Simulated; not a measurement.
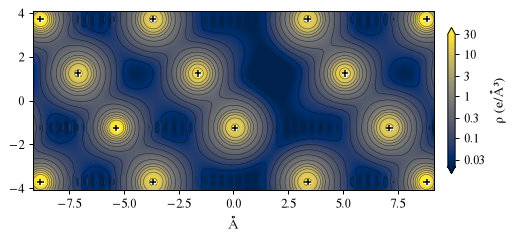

The valence charge density (pseudo) on a plane through atoms (crosses mark nuclei in the plane).

Level of theory: DFT PBE, scalar-relativistic, plane waves, PAW.

Candidates:
A. Ge₂Sb₂Te₅, a = 4.29 Å, b = 4.29 Å, c = 17.63 Å, α = 90.00°, β = 90.00°, γ = 120.00°. Space group P-3m1; a cell that goes back to a database of computed crystals (as listed there, or changed since), not necessarily the ambient phase.
B. CsPb₂Br₅, a = 8.61 Å, b = 8.61 Å, c = 16.07 Å, α = 90.00°, β = 90.00°, γ = 90.00°. Space group I4/mcm; a cell that goes back to a database of computed crystals (as listed there, or changed since), not necessarily the ambient phase.

Which system is this?

Answer. Candidate A: Ge₂Sb₂Te₅ on the (110) plane of the conventional cell, which holds Ge, Sb and Te. Ge–Te (3.00 Å): ρ is about 0.26 e/Å³ halfway. Sb–Te (3.01 Å): ρ at the midpoint is about 0.31 e/Å³.

Cost: of two timed runs behind this (PBE cell relaxation; inputs of 9 to 16 atoms), the shorter took 34 s of wall time and the longer 80 s, on 4 to 8 threads of Arm Neoverse V1 or Intel Xeon 6975P-C (Granite Rapids). The hosts were shared, so the times are rough. The program was a development build.
